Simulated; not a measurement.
**CrCuO2: which order of the moments lies lowest**

Which pattern of moments lies lowest in CrCuO2 with PBE+U? It is held at the cell as deposited in COD.

Program: an electronic-structure code. Level of theory: DFT, PBE+U, plane waves, PAW. These are calculated values, not measurements.

### 1 Starting point

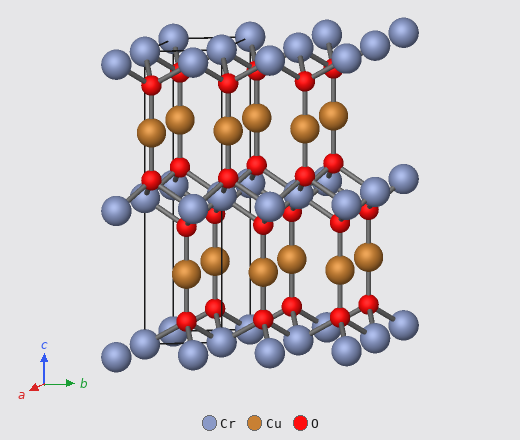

Start, viewed slightly off an axis; chromium light blue, copper orange, oxygen red. 2×3×1 cells are drawn. Atoms on the faces are drawn again on the opposite ones.

Coordinates:

```cif
data_structure
_symmetry_space_group_name_H-M 'P6_3/mmc'
_symmetry_Int_Tables_number 194
_cell_length_a 2.9740
_cell_length_b 2.9740
_cell_length_c 11.4000
_cell_angle_alpha 90.000
_cell_angle_beta 90.000
_cell_angle_gamma 120.000
_cell_volume 87.32
loop_
_atom_site_label
_atom_site_type_symbol
_atom_site_symmetry_multiplicity
_atom_site_Wyckoff_symbol
_atom_site_fract_x
_atom_site_fract_y
_atom_site_fract_z
_atom_site_occupancy
Cr1 Cr 2 a 0.00000 0.00000 0.00000 1
Cu1 Cu 2 c 0.33333 0.66667 0.25000 1
O1 O 4 f 0.33333 0.66667 0.08810 1
```

### 2 Start: parallel

Contents of input.yaml:

```yaml
crystal:
  lattice:
    - [2.974, 0.0, 0.0]
    - [-1.487, 2.57555955, 0.0]
    - [0.0, 0.0, 11.4]
  atoms:
    - { symbol: Cr, position: [0.0, 0.0, 0.0], spin: 3.0 }
    - { symbol: Cr, position: [0.0, 0.0, 0.5], spin: 3.0 }
    - { symbol: Cu, position: [0.33333333, 0.66666667, 0.25] }
    - { symbol: Cu, position: [0.66666667, 0.33333333, 0.75] }
    - { symbol: O, position: [0.33333333, 0.66666667, 0.0881] }
    - { symbol: O, position: [0.66666667, 0.33333333, 0.5881] }
    - { symbol: O, position: [0.33333333, 0.66666667, 0.4119] }
    - { symbol: O, position: [0.66666667, 0.33333333, 0.9119] }
  symmetry: { tolerance: 0.0003 }
hamiltonian:
  xc: pbe
  pseudopotentials: { kind: paw }
  hubbard: { sites: [{ species: Cr, l: d, u_eff: 3.5 }] }
basis:
  ecutwfc: 420
magnetization:
  spin_polarized: true
scf:
  occupations: { method: fermi_dirac, width: 0.05 }
kpoints:
  mp_grid: { grid: [11, 11, 3], shift: [0, 0, 0] }
output:
  forces: true
  stress: true
  eigenvalues: true
  write_density: true
  write_potential: true
  elf: true
  volumetric_format: npy
```

Launch:

```console
$ dft run input.yaml --threads 2 --pin off --max-ram 5120MiB --backend cpu --events-out ev --progress --plain --runs-dir out
```

Output, cut to the lines that bear on the results:

```text
Cr: projections on atomic orbitals take those of the free atom [Ne] 3s2 3p6 3d5 4s1, of charge +0.00 (hamiltonian.pseudopotentials.projection_atoms); the dataset's partial waves leave at most 7.0e-7 of an orbital's norm unspanned inside its sphere
Cu: projections on atomic orbitals take those of the free atom [Ne] 3s2 3p6 3d10 4s1, of charge +0.00 (hamiltonian.pseudopotentials.projection_atoms); the dataset's partial waves leave at most 2.0e-6 of an orbital's norm unspanned inside its sphere
O: projections on atomic orbitals take those of the free atom [He] 2s2 2p4, of charge +0.00 (hamiltonian.pseudopotentials.projection_atoms); the dataset's partial waves leave at most 1.9e-8 of an orbital's norm unspanned inside its sphere
[...]
Pseudopotentials: kind: paw
Pseudopotential: Cr, paw, valence charge 14, recommended cutoff 420 eV (normal), Cr.paw
Pseudopotential: Cu, paw, valence charge 19, recommended cutoff 420 eV (normal), Cu.paw
Pseudopotential: O, paw, valence charge 6, recommended cutoff 420 eV (normal), O.paw
Functional definition: PBE
[...]
Crystal: 8 atoms, lattice volume = 87.321 Å³
Basis set: ecut = 420 eV, 1683 PW (Γ), exchange–correlation on 40×40×160 points (8 copies of the dense FFT grid, shifted against one another)
Bands: 58, of which v1, the nominal top of the filled ones, is band 45 counted from 1 (44 counted from 0)
Symmetry: 24 space group operations
[...]
SCF iter  20: F=-22273.124734 eV  HF=-22273.124734 eV  |F-HF|=1.03e-9  |Δ(HF+E_count)|=   9.93e-9  Δρ=1.60e-6 (↑1.60e-6 ↓1.23e-6)  dr2=3.11e-9  dr2_m=5.52e-10  M=6.000 μB ∫|m|=6.382 μB  ethr=4.30e-11  ⟨swp⟩=4.6  Hψ=18290  notcnv=0
[...]
SCF converged after 20 iterations
an eigenvalue changed by more than its tolerance at an iteration that met the thresholds in force, so the SCF went on 1 time: the last check found none over its tolerance
Magnetization: 6.0000 μB (48.0000 up, 42.0000 down)
Absolute magnetization: 6.3840 μB (∫|ρ↑−ρ↓|, with the PAW one-centre terms)
Spin contamination: 0.0660 ħ² per cell (⟨S²⟩ above its minimum at these occupations)
[...]
Free energy (F): -22273.124734 eV
[...]
E sigma→0 (E₀):  -22273.124734 eV
Entropy (-TS):   -0.000000 eV (-0.000 meV/atom)
Fermi energy:    12.344858 eV
[...]
--- Forces (eV/Å), atoms counted from 1 ---
  atom   1  Cr    -0.00000000     0.00000000     0.00000000
  atom   2  Cr     0.00000000     0.00000000     0.00000000
  atom   3  Cu    -0.00000000     0.00000000     0.00000000
  atom   4  Cu     0.00000000    -0.00000000    -0.00000000
  atom   5  O      0.00000000    -0.00000000     0.20824101
  atom   6  O      0.00000000     0.00000000     0.20824101
  atom   7  O      0.00000000    -0.00000000    -0.20824101
  atom   8  O      0.00000000     0.00000000    -0.20824101
[...]
--- Stress (GPa, compression-positive) ---
        7.728294       0.000000      -0.000000
        0.000000       7.728294       0.000000
       -0.000000       0.000000       5.106822
  P = ⅓ Tr σ = 6.8545 GPa (68.545 kbar)
--- Band table (eV; the first three rows and the last of 64) ---
[...]
Occupation matrices written to <dir>
```

Wall time 13 s (2 threads of Intel Xeon 6975P-C (Granite Rapids), shared host); peak memory 0.71 GiB.

### 3 Start: signs +−

input.yaml, as its differences from that of step 2:

```diff
@@ -7,3 +7,3 @@
     - { symbol: Cr, position: [0.0, 0.0, 0.0], spin: 3.0 }
-    - { symbol: Cr, position: [0.0, 0.0, 0.5], spin: 3.0 }
+    - { symbol: Cr, position: [0.0, 0.0, 0.5], spin: -3.0 }
     - { symbol: Cu, position: [0.33333333, 0.66666667, 0.25] }
@@ -31,5 +31 @@
   eigenvalues: true
-  write_density: true
-  write_potential: true
-  elf: true
-  volumetric_format: npy
```

Launch:

```console
$ dft run input.yaml --threads 2 --pin off --max-ram 5120MiB --backend cpu --events-out ev --progress --plain --runs-dir out
```

Output, cut to the lines that bear on the results:

```text
Cr: projections on atomic orbitals take those of the free atom [Ne] 3s2 3p6 3d5 4s1, of charge +0.00 (hamiltonian.pseudopotentials.projection_atoms); the dataset's partial waves leave at most 7.0e-7 of an orbital's norm unspanned inside its sphere
Cu: projections on atomic orbitals take those of the free atom [Ne] 3s2 3p6 3d10 4s1, of charge +0.00 (hamiltonian.pseudopotentials.projection_atoms); the dataset's partial waves leave at most 2.0e-6 of an orbital's norm unspanned inside its sphere
O: projections on atomic orbitals take those of the free atom [He] 2s2 2p4, of charge +0.00 (hamiltonian.pseudopotentials.projection_atoms); the dataset's partial waves leave at most 1.9e-8 of an orbital's norm unspanned inside its sphere
[...]
[... 2 set-up lines as earlier in the session ...]
[...]
Spin contamination: 3.0638 ħ² per cell (⟨S²⟩ above its minimum at these occupations)
[...]
Free energy (F): -22273.125806 eV
[...]
E sigma→0 (E₀):  -22273.125806 eV
Fermi energy:    12.400562 eV
[...]
--- Forces (eV/Å), atoms counted from 1 ---
  atom   1  Cr    -0.00000000     0.00000000     0.00000000
  atom   2  Cr     0.00000000    -0.00000000     0.00000000
  atom   3  Cu    -0.00000000     0.00000000     0.00000011
  atom   4  Cu    -0.00000000    -0.00000000    -0.00000011
  atom   5  O      0.00000000    -0.00000000     0.20150218
  atom   6  O      0.00000000     0.00000000     0.20150226
  atom   7  O     -0.00000000    -0.00000000    -0.20150226
  atom   8  O     -0.00000000     0.00000000    -0.20150218
[...]
--- Stress (GPa, compression-positive) ---
        7.652470       0.000000      -0.000000
        0.000000       7.652470       0.000000
       -0.000000       0.000000       5.189376
  P = ⅓ Tr σ = 6.8314 GPa (68.314 kbar)
--- Band table (eV; the first three rows and the last of 84) ---
[...]
Occupation matrices written to <dir>
```

Run time: 13 s. Hardware: 2 threads of Intel Xeon 6975P-C (Granite Rapids), shared host; peak memory 0.78 GiB.

### 4 Start: no spin

input.yaml, as its differences from that of step 3:

```diff
@@ -6,4 +6,4 @@
   atoms:
-    - { symbol: Cr, position: [0.0, 0.0, 0.0], spin: 3.0 }
-    - { symbol: Cr, position: [0.0, 0.0, 0.5], spin: -3.0 }
+    - { symbol: Cr, position: [0.0, 0.0, 0.0] }
+    - { symbol: Cr, position: [0.0, 0.0, 0.5] }
     - { symbol: Cu, position: [0.33333333, 0.66666667, 0.25] }
@@ -22,3 +22,3 @@
 magnetization:
-  spin_polarized: true
+  spin_polarized: false
 scf:
@@ -31 +31,5 @@
   eigenvalues: true
+  write_density: true
+  write_potential: true
+  elf: true
+  volumetric_format: npy
```

Launch:

```console
$ dft run input.yaml --threads 2 --pin off --max-ram 5120MiB --backend cpu --events-out ev --progress --plain --runs-dir out
```

Output, cut to the lines that bear on the results:

```text
Cr: projections on atomic orbitals take those of the free atom [Ne] 3s2 3p6 3d5 4s1, of charge +0.00 (hamiltonian.pseudopotentials.projection_atoms); the dataset's partial waves leave at most 7.0e-7 of an orbital's norm unspanned inside its sphere
Cu: projections on atomic orbitals take those of the free atom [Ne] 3s2 3p6 3d10 4s1, of charge +0.00 (hamiltonian.pseudopotentials.projection_atoms); the dataset's partial waves leave at most 2.0e-6 of an orbital's norm unspanned inside its sphere
O: projections on atomic orbitals take those of the free atom [He] 2s2 2p4, of charge +0.00 (hamiltonian.pseudopotentials.projection_atoms); the dataset's partial waves leave at most 1.9e-8 of an orbital's norm unspanned inside its sphere
[...]
[... 2 set-up lines as earlier in the session ...]
[...]
SCF converged after 23 iterations
Free energy (F): -22267.069012 eV
[...]
E sigma→0 (E₀):  -22267.027552 eV
Entropy (-TS):   -0.082921 eV (-10.365 meV/atom)
Fermi energy:    11.934139 eV
[...]
--- Forces (eV/Å), atoms counted from 1 ---
  atom   1  Cr     0.00000000     0.00000000     0.00000000
  atom   2  Cr     0.00000000     0.00000000     0.00000000
  atom   3  Cu     0.00000000     0.00000000     0.00000000
  atom   4  Cu     0.00000000    -0.00000000    -0.00000000
  atom   5  O     -0.00000000    -0.00000000     0.49716029
  atom   6  O     -0.00000000     0.00000000     0.49716029
  atom   7  O     -0.00000000    -0.00000000    -0.49716029
  atom   8  O     -0.00000000     0.00000000    -0.49716029
[...]
--- Stress (GPa, compression-positive) ---
        0.575823       0.000000      -0.000000
        0.000000       0.575823      -0.000000
       -0.000000      -0.000000       4.153156
  P = ⅓ Tr σ = 1.7683 GPa (17.683 kbar)
--- Band table (eV; the first three rows and the last of 32) ---
[...]
Occupation matrices written to <dir>
```

Run time: 19 s. Hardware: 2 threads of Intel Xeon 6975P-C (Granite Rapids), shared host; peak memory 0.66 GiB.

### 5 The orders side by side

Signs and moments follow the atoms Cr1, Cr2; moments are those inside the atoms' spheres.

| start | moments at the end (μB) | net moment (μB/cell) | above the lowest (meV/atom) | gap on the mesh (eV) | pressure (GPa) |
| --- | --- | --- | --- | --- | --- |
| parallel | +2.48, +2.48 | 6.00 | 0.1 | 1.65 | 6.9 |
| signs +− | +2.48, -2.48 | 0.00 | 0.0 | 1.93 | 6.8 |
| no spin | none | 0.00 | 762.3 | 0.00 | 1.8 |

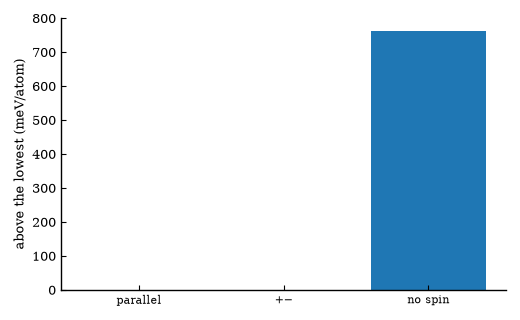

Energy of each end state above the lowest.

**Reading.** The lowest end, reached from «signs +−», has moments +2.48, -2.48 μB; the next state with moments, from «parallel», lies 0.1 meV/atom higher, too little to settle the order. Letting moments form gains 762 meV/atom against the run without spin. A gap opens in «parallel», «signs +−» alone. The lowest state stands under 6.8 GPa at this fixed cell, so relaxing could change the energy differences. Only collinear patterns that fit this cell were tried.
